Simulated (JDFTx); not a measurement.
Run report: GaP, geometry relaxation (part 1 of 2)

GaP (P6₃mc, 4 atoms in the cell), computed with Kohn-Sham DFT of a periodic cell, PBE with D3, PseudoDojo-SR-PBE-0.5-standard, no spin polarisation (JDFTx 1.7.0 (patched build)).

The structure derives from a Materials Project entry.

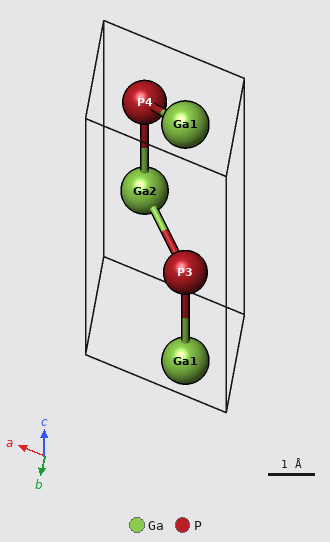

Fig. 1: The input geometry (ball-and-stick view of the cell of the calculation, seen at an oblique angle; atoms are numbered from 1 in the order of the input).

### Input file
```
lattice \
    7.2597965397    -3.6298982698     0.0000000000 \
    0.0000000000     6.2871682298     0.0000000000 \
    0.0000000000     0.0000000000    11.9675084254
coords-type Lattice
ion Ga     0.3333333333     0.6666666667     0.0000544900 1
ion Ga     0.6666666667     0.3333333333     0.5000544900 1
ion P      0.3333333333     0.6666666667     0.3739455100 1
ion P      0.6666666667     0.3333333333     0.8739455100 1

ion-species pseudo/Ga.upf
ion-species pseudo/P.upf
elec-cutoff 40 320
elec-ex-corr gga-PBE
van-der-waals D3
kpoint-folding 6 6 3
elec-smearing Fermi 0.0018374661
elec-n-bands 25
electronic-SCF nIterations 100 energyDiffThreshold 1e-09
electronic-minimize nIterations 30 energyDiffThreshold 1e-7
forces-output-coords Cartesian
lattice-minimize nIterations 40 energyDiffThreshold 1e-6

dump-name run.$VAR
dump End Ecomponents EigStats BandEigs Kpoints Forces Stress
```

Command:
```bash
jdftx -c 1 -i GaP.in -o GaP.out
```

### What the program printed
```
*************** JDFTx 1.7.0 (patched build) ***************

Input parsed successfully to the following command list (including defaults):
[... the input with its defaults ...]

---------- Setting up symmetries ----------

Found 24 point-group symmetries of the bravais lattice
Found 12 space-group symmetries with basis
Applied RMS atom displacement 4.19145e-10 bohrs to make symmetries exact.

---------- Initializing the Grid ----------
R =
[       7.2598      -3.6299            0  ]
[            0      6.28717            0  ]
[            0            0      11.9675  ]
unit cell volume = 546.24
G =
[   0.865477   0.499683         -0  ]
[          0   0.999366          0  ]
[          0         -0    0.52502  ]
Minimum fftbox size, Smin = [  60  60  100  ]
Chosen fftbox size, S = [  60  60  100  ]

---------- Initializing tighter grid for wavefunction operations ----------
R =
[       7.2598      -3.6299            0  ]
[            0      6.28717            0  ]
[            0            0      11.9675  ]
unit cell volume = 546.24
G =
[   0.865477   0.499683         -0  ]
[          0   0.999366          0  ]
[          0         -0    0.52502  ]
Minimum fftbox size, Smin = [  44  44  72  ]
Chosen fftbox size, S = [  48  48  72  ]

---------- Exchange Correlation functional ----------
Initalized PBE GGA exchange.
Initalized PBE GGA correlation.

---------- Setting up pseudopotentials ----------
Width of ionic core gaussian charges (only for fluid interactions / plotting) set to 0

Reading pseudopotential file 'pseudo/Ga.upf':
  'Ga' pseudopotential, 'PBE' functional
  Generated using ONCVPSP code by D. R. Hamann
  13 valence electrons, 3 orbitals, 6 projectors, 1001 radial grid points, with lMax = 2
    3D    l: 2   occupation: 10.0   eigenvalue: -0.703915
    4S    l: 0   occupation:  2.0   eigenvalue: -0.328859
    4P    l: 1   occupation:  1.0   eigenvalue: -0.094784
  Core radius for overlap checks: 1.84 bohrs.

Reading pseudopotential file 'pseudo/P.upf':
  'P' pseudopotential, 'PBE' functional
  Generated using ONCVPSP code by D. R. Hamann
  5 valence electrons, 2 orbitals, 6 projectors, 1001 radial grid points, with lMax = 2
    3S    l: 0   occupation:  2.0   eigenvalue: -0.513364
    3P    l: 1   occupation:  3.0   eigenvalue: -0.202372
  Core radius for overlap checks: 1.66 bohrs.

Initialized 2 species with 4 total atoms.

Folded 1 k-points by 6x6x3 to 108 k-points.

---------- Setting up k-points, bands, fillings ----------
Adding inversion symmetry to k-mesh for non-inversion-symmetric unit cell.
Reduced to 14 k-points under symmetry.
Computing the number of bands and number of electrons
Calculating initial fillings.
nElectrons:  36.000000   nBands: 25   nStates: 14

----- Setting up reduced wavefunction bases (one per k-point) -----
average nbasis = 6597.954 , ideal nbasis = 6600.354

Initializing DFT-D3 calculator:
	Parameters set for gga-PBE functional
	s6:  1.000  s_r6:  1.217
	s8:  0.722  s_r8:  1.000
	Per-atom parameters loaded for:
	Ga:  sqrtQ[a0]:  6.121  Rcov[a0]:  2.116  CN: [ 0.00 0.96 1.93 2.92 ]
	 P:  sqrtQ[a0]:  4.297  Rcov[a0]:  2.079  CN: [ 0.00 0.99 2.01 2.99 ]

---------- Setting up ewald sum ----------
Optimum gaussian width for ewald sums = 2.588379 bohr.
Real space sum over 1089 unit cells with max indices [  5  5  4  ]
Reciprocal space sum over 2873 terms with max indices [  6  6  8  ]

Computing DFT-D3 correction:
# coordination-number Ga 4.331 4.331
# coordination-number P 4.267 4.267
# diagonal-C6 Ga 172.32 172.32
# diagonal-C6 P 151.69 151.69
EvdW_6 =   -0.012693
EvdW_8 =   -0.016685

---------- Allocating electronic variables ----------
Initializing wave functions:  linear combination of atomic orbitals
Ga pseudo-atom occupations:   s ( 2 )  p ( 1 )  d ( 10 )
P pseudo-atom occupations:   s ( 2 )  p ( 3 )
	FillingsUpdate:  mu: +0.335330628  nElectrons: 36.000000
LCAOMinimize: Iter:   0  F: -147.4298490395868555  |grad|_K:  2.572e-03  alpha:  1.000e+00
	FillingsUpdate:  mu: +0.323004530  nElectrons: 36.000000
LCAOMinimize: Iter:   1  F: -147.4473809104180191  |grad|_K:  5.239e-05  alpha:  5.028e-01  linmin: -2.228e-01  cgtest:  7.531e-01
LCAOMinimize: Encountered beta<0, resetting CG.
	FillingsUpdate:  mu: +0.322842648  nElectrons: 36.000000
LCAOMinimize: Iter:   2  F: -147.4473897821461037  |grad|_K:  1.496e-05  alpha:  6.333e-01  linmin: -2.640e-04  cgtest:  6.242e-03
	FillingsUpdate:  mu: +0.322924224  nElectrons: 36.000000
LCAOMinimize: Iter:   3  F: -147.4473906365310256  |grad|_K:  7.420e-07  alpha:  7.478e-01  linmin: -1.883e-03  cgtest: -2.702e-02
	FillingsUpdate:  mu: +0.322923017  nElectrons: 36.000000
LCAOMinimize: Iter:   4  F: -147.4473906390583124  |grad|_K:  1.085e-07  alpha:  8.983e-01  linmin: -6.831e-05  cgtest: -9.733e-03
LCAOMinimize: Converged (|Delta F|<1.000000e-06 for 2 iters).

--------- Lattice Minimization ---------

Computing DFT-D3 correction:
# coordination-number Ga 4.331 4.331
# coordination-number P 4.267 4.267
# diagonal-C6 Ga 172.32 172.32
# diagonal-C6 P 151.69 151.69
EvdW_6 =   -0.012693
EvdW_8 =   -0.016685

-------- Electronic minimization -----------
Will mix electronic density at each iteration.
	FillingsUpdate:  mu: +0.322923017  nElectrons: 36.000000
	FillingsUpdate:  mu: +0.303241824  nElectrons: 36.000000
SCF: Cycle:  0   F: -147.544263167288875   dF: -9.687e-02   |Residual|: 7.383e-02   |deigs|: 3.950e-02
	FillingsUpdate:  mu: +0.304173111  nElectrons: 36.000000
SCF: Cycle:  1   F: -147.547232722760072   dF: -2.970e-03   |Residual|: 4.351e-02   |deigs|: 6.000e-03
	FillingsUpdate:  mu: +0.308263231  nElectrons: 36.000000
SCF: Cycle:  2   F: -147.547732957777981   dF: -5.002e-04   |Residual|: 6.372e-03   |deigs|: 6.551e-03
	FillingsUpdate:  mu: +0.308375879  nElectrons: 36.000000
SCF: Cycle:  3   F: -147.547766687282746   dF: -3.373e-05   |Residual|: 3.127e-03   |deigs|: 6.942e-04
	FillingsUpdate:  mu: +0.309053850  nElectrons: 36.000000
SCF: Cycle:  4   F: -147.547775989697413   dF: -9.302e-06   |Residual|: 1.018e-03   |deigs|: 7.403e-04
	FillingsUpdate:  mu: +0.309054467  nElectrons: 36.000000
SCF: Cycle:  5   F: -147.547777874676484   dF: -1.885e-06   |Residual|: 2.313e-04   |deigs|: 1.122e-04
	FillingsUpdate:  mu: +0.309066115  nElectrons: 36.000000
SCF: Cycle:  6   F: -147.547778482941908   dF: -6.083e-07   |Residual|: 1.066e-04   |deigs|: 8.955e-05
	FillingsUpdate:  mu: +0.309064096  nElectrons: 36.000000
SCF: Cycle:  7   F: -147.547778735948924   dF: -2.530e-07   |Residual|: 6.843e-05   |deigs|: 1.427e-04
	FillingsUpdate:  mu: +0.309066928  nElectrons: 36.000000
SCF: Cycle:  8   F: -147.547778834321690   dF: -9.837e-08   |Residual|: 2.362e-05   |deigs|: 6.957e-05
	FillingsUpdate:  mu: +0.309067247  nElectrons: 36.000000
SCF: Cycle:  9   F: -147.547778877676990   dF: -4.336e-08   |Residual|: 1.049e-05   |deigs|: 5.477e-05
	FillingsUpdate:  mu: +0.309066047  nElectrons: 36.000000
SCF: Cycle: 10   F: -147.547778896334279   dF: -1.866e-08   |Residual|: 5.847e-06   |deigs|: 6.229e-05
	FillingsUpdate:  mu: +0.309065689  nElectrons: 36.000000
SCF: Cycle: 11   F: -147.547778905040104   dF: -8.706e-09   |Residual|: 2.113e-06   |deigs|: 4.562e-05
	FillingsUpdate:  mu: +0.309065529  nElectrons: 36.000000
SCF: Cycle: 12   F: -147.547778908996094   dF: -3.956e-09   |Residual|: 2.574e-06   |deigs|: 4.467e-05
	FillingsUpdate:  mu: +0.309065381  nElectrons: 36.000000
SCF: Cycle: 13   F: -147.547778910852941   dF: -1.857e-09   |Residual|: 1.019e-06   |deigs|: 4.858e-05
	FillingsUpdate:  mu: +0.309065285  nElectrons: 36.000000
SCF: Cycle: 14   F: -147.547778911761156   dF: -9.082e-10   |Residual|: 5.291e-07   |deigs|: 4.502e-05
	FillingsUpdate:  mu: +0.309065292  nElectrons: 36.000000
SCF: Cycle: 15   F: -147.547778912168553   dF: -4.074e-10   |Residual|: 4.950e-07   |deigs|: 4.440e-05
SCF: Converged (|Delta E|<1.000000e-09 for 2 iters).

Setting wave functions to eigenvectors of Hamiltonian

Computing DFT-D3 correction:
# coordination-number Ga 4.331 4.331
# coordination-number P 4.267 4.267
# diagonal-C6 Ga 172.32 172.32
# diagonal-C6 P 151.69 151.69
EvdW_6 =   -0.012693
EvdW_8 =   -0.016685
# Lattice vectors:
R =
[       7.2598      -3.6299            0  ]
[            0      6.28717            0  ]
[            0            0      11.9675  ]
unit cell volume = 546.24

# Strain tensor in Cartesian coordinates:
[            0            0            0  ]
[            0            0            0  ]
[            0            0            0  ]

# Stress tensor in Cartesian coordinates [Eh/a0^3]:
[ -3.51782e-05            0            0  ]
[            0 -3.51782e-05            0  ]
[            0            0 -3.83103e-05  ]

# Ionic positions in lattice coordinates:
ion Ga   0.333333333333333   0.666666666666667   0.000054490000000 1
ion Ga   0.666666666666667   0.333333333333333   0.500054490000000 1
ion P   0.333333333333333   0.666666666666667   0.373945510000000 1
ion P   0.666666666666667   0.333333333333333   0.873945510000000 1

# Forces in Cartesian coordinates:
force Ga  -0.000000000000000  -0.000000000000000   0.000299905492369 1
force Ga  -0.000000000000000  -0.000000000000000   0.000299905492369 1
force P  -0.000000000000000  -0.000000000000000  -0.000302380685803 1
force P   0.000000000000000  -0.000000000000000  -0.000302380685803 1

# Energy components:
   Eewald =      -96.3911332702984112
       EH =       52.3305915828869175
     Eloc =     -132.8860859400159882
      Enl =      -74.3782059650686023
     EvdW =       -0.0293783547370696
      Exc =      -46.0289677247366384
 Exc_core =       19.3368121178226993
       KE =      130.4985886441064622
-------------------------------------
     Etot =     -147.5477789100406198
       TS =        0.0000000021279214
-------------------------------------
        F =     -147.5477789121685532

LatticeMinimize: Iter:   0  F: -147.547778912168553  |grad|_K:  4.239e-03

#--- Lowdin population analysis ---
# oxidation-state Ga +0.129 +0.129
# oxidation-state P -0.083 -0.083

Computing DFT-D3 correction:
# coordination-number Ga 4.329 4.329
# coordination-number P 4.266 4.266
# diagonal-C6 Ga 172.32 172.32
# diagonal-C6 P 151.69 151.69
EvdW_6 =   -0.012682
EvdW_8 =   -0.016671

-------- Electronic minimization -----------
Will mix electronic density at each iteration.
	FillingsUpdate:  mu: +0.309065292  nElectrons: 36.000000
	FillingsUpdate:  mu: +0.308608852  nElectrons: 36.000000
SCF: Cycle:  0   F: -147.547796159049227   dF: -2.038e-06   |Residual|: 1.588e-04   |deigs|: 4.536e-05
	FillingsUpdate:  mu: +0.308615644  nElectrons: 36.000000
SCF: Cycle:  1   F: -147.547796197467477   dF: -3.842e-08   |Residual|: 7.255e-05   |deigs|: 4.935e-05
	FillingsUpdate:  mu: +0.308621801  nElectrons: 36.000000
SCF: Cycle:  2   F: -147.547796205580880   dF: -8.113e-09   |Residual|: 2.584e-05   |deigs|: 4.081e-05
	FillingsUpdate:  mu: +0.308622285  nElectrons: 36.000000
SCF: Cycle:  3   F: -147.547796206701946   dF: -1.121e-09   |Residual|: 2.001e-05   |deigs|: 3.023e-05
	FillingsUpdate:  mu: +0.308623913  nElectrons: 36.000000
SCF: Cycle:  4   F: -147.547796207003245   dF: -3.013e-10   |Residual|: 9.869e-06   |deigs|: 2.984e-05
	FillingsUpdate:  mu: +0.308624011  nElectrons: 36.000000
SCF: Cycle:  5   F: -147.547796207145382   dF: -1.421e-10   |Residual|: 2.582e-06   |deigs|: 3.376e-05
SCF: Converged (|Delta E|<1.000000e-09 for 2 iters).

Setting wave functions to eigenvectors of Hamiltonian

Computing DFT-D3 correction:
# coordination-number Ga 4.329 4.329
# coordination-number P 4.266 4.266
# diagonal-C6 Ga 172.32 172.32
# diagonal-C6 P 151.69 151.69
EvdW_6 =   -0.012682
EvdW_8 =   -0.016671
LatticeMinimize: 	Wolfe criterion not satisfied: alpha: 1  (E-E0)/|gdotd0|: -0.962554  gdotd/gdotd0: 0.925572 (taking cubic step)

Computing DFT-D3 correction:
# coordination-number Ga 4.325 4.325
# coordination-number P 4.263 4.263
# diagonal-C6 Ga 172.32 172.32
# diagonal-C6 P 151.69 151.69
EvdW_6 =   -0.012660
EvdW_8 =   -0.016643

-------- Electronic minimization -----------
Will mix electronic density at each iteration.
	FillingsUpdate:  mu: +0.308624011  nElectrons: 36.000000
	FillingsUpdate:  mu: +0.307711953  nElectrons: 36.000000
SCF: Cycle:  0   F: -147.547826658903347   dF: -8.183e-06   |Residual|: 3.230e-04   |deigs|: 1.344e-04
	FillingsUpdate:  mu: +0.307725673  nElectrons: 36.000000
SCF: Cycle:  1   F: -147.547826774183960   dF: -1.153e-07   |Residual|: 1.494e-04   |deigs|: 9.610e-05
	FillingsUpdate:  mu: +0.307737999  nElectrons: 36.000000
SCF: Cycle:  2   F: -147.547826802352006   dF: -2.817e-08   |Residual|: 6.020e-05   |deigs|: 5.668e-05
	FillingsUpdate:  mu: +0.307738705  nElectrons: 36.000000
SCF: Cycle:  3   F: -147.547826805894488   dF: -3.542e-09   |Residual|: 4.527e-05   |deigs|: 1.694e-05
	FillingsUpdate:  mu: +0.307741838  nElectrons: 36.000000
SCF: Cycle:  4   F: -147.547826806635214   dF: -7.407e-10   |Residual|: 2.588e-05   |deigs|: 1.556e-05
	FillingsUpdate:  mu: +0.307742216  nElectrons: 36.000000
SCF: Cycle:  5   F: -147.547826807048011   dF: -4.128e-10   |Residual|: 6.288e-06   |deigs|: 1.486e-05
SCF: Converged (|Delta E|<1.000000e-09 for 2 iters).

Setting wave functions to eigenvectors of Hamiltonian

Computing DFT-D3 correction:
# coordination-number Ga 4.325 4.325
# coordination-number P 4.263 4.263
# diagonal-C6 Ga 172.32 172.32
# diagonal-C6 P 151.69 151.69
EvdW_6 =   -0.012660
EvdW_8 =   -0.016643
# Lattice vectors:
R =
[      7.26606     -3.63303            0  ]
[  4.98264e-14      6.29259            0  ]
[            0            0      11.9788  ]
unit cell volume = 547.697

# Strain tensor in Cartesian coordinates:
[  0.000862858            0            0  ]
[            0  0.000862858            0  ]
[            0            0  0.000939699  ]

# Stress tensor in Cartesian coordinates [Eh/a0^3]:
[ -2.70262e-05            0            0  ]
[            0 -2.70262e-05            0  ]
[            0            0  -3.1062e-05  ]

# Ionic positions in lattice coordinates:
ion Ga   0.333333333333333   0.666666666666667   0.000129964416040 1
ion Ga   0.666666666666667   0.333333333333333   0.500129964416041 1
ion P   0.333333333333333   0.666666666666667   0.373870035583959 1
ion P   0.666666666666667   0.333333333333333   0.873870035583959 1

# Forces in Cartesian coordinates:
force Ga   0.000000000000000   0.000000000000000   0.000123570047945 1
force Ga  -0.000000000000000  -0.000000000000000   0.000123570047945 1
force P   0.000000000000000  -0.000000000000000  -0.000107323989157 1
force P  -0.000000000000000   0.000000000000000  -0.000107323989157 1

# Energy components:
   Eewald =      -96.3059604939160465
       EH =       52.3771934516033042
     Eloc =     -133.0138096430141559
      Enl =      -74.3821724804508335
     EvdW =       -0.0293030830200475
      Exc =      -46.0263145428229450
 Exc_core =       19.3368120935306607
       KE =      130.4957278932556903
-------------------------------------
     Etot =     -147.5478268048343864
       TS =        0.0000000022136378
-------------------------------------
        F =     -147.5478268070480112

LatticeMinimize: Iter:   1  F: -147.547826807048011  |grad|_K:  3.308e-03  alpha:  3.000e+00  linmin: -6.549e-01

#--- Lowdin population analysis ---
# oxidation-state Ga +0.130 +0.130
# oxidation-state P -0.083 -0.083

Computing DFT-D3 correction:
# coordination-number Ga 4.309 4.309
# coordination-number P 4.248 4.248
# diagonal-C6 Ga 172.32 172.32
# diagonal-C6 P 151.69 151.69
EvdW_6 =   -0.012557
EvdW_8 =   -0.016507

-------- Electronic minimization -----------
Will mix electronic density at each iteration.
	FillingsUpdate:  mu: +0.307742216  nElectrons: 36.000000
	FillingsUpdate:  mu: +0.303304320  nElectrons: 36.000000
SCF: Cycle:  0   F: -147.547900826525307   dF: -1.801e-04   |Residual|: 1.469e-03   |deigs|: 8.731e-05
	FillingsUpdate:  mu: +0.303380478  nElectrons: 36.000000
SCF: Cycle:  1   F: -147.547902134570336   dF: -1.308e-06   |Residual|: 6.794e-04   |deigs|: 2.935e-04
	FillingsUpdate:  mu: +0.303457116  nElectrons: 36.000000
SCF: Cycle:  2   F: -147.547902653512494   dF: -5.189e-07   |Residual|: 3.420e-04   |deigs|: 2.578e-04
	FillingsUpdate:  mu: +0.303456097  nElectrons: 36.000000
SCF: Cycle:  3   F: -147.547902722328587   dF: -6.882e-08   |Residual|: 2.650e-04   |deigs|: 2.745e-05
	FillingsUpdate:  mu: +0.303464490  nElectrons: 36.000000
SCF: Cycle:  4   F: -147.547902730142908   dF: -7.814e-09   |Residual|: 1.621e-04   |deigs|: 6.048e-05
	FillingsUpdate:  mu: +0.303473520  nElectrons: 36.000000
SCF: Cycle:  5   F: -147.547902742078065   dF: -1.194e-08   |Residual|: 7.923e-05   |deigs|: 3.586e-05
	FillingsUpdate:  mu: +0.303474458  nElectrons: 36.000000
SCF: Cycle:  6   F: -147.547902745935005   dF: -3.857e-09   |Residual|: 1.198e-05   |deigs|: 1.259e-05
	FillingsUpdate:  mu: +0.303475195  nElectrons: 36.000000
SCF: Cycle:  7   F: -147.547902746629319   dF: -6.943e-10   |Residual|: 5.741e-06   |deigs|: 4.093e-06
	FillingsUpdate:  mu: +0.303475698  nElectrons: 36.000000
SCF: Cycle:  8   F: -147.547902746824292   dF: -1.950e-10   |Residual|: 1.278e-05   |deigs|: 5.093e-06
SCF: Converged (|Delta E|<1.000000e-09 for 2 iters).

Setting wave functions to eigenvectors of Hamiltonian
```
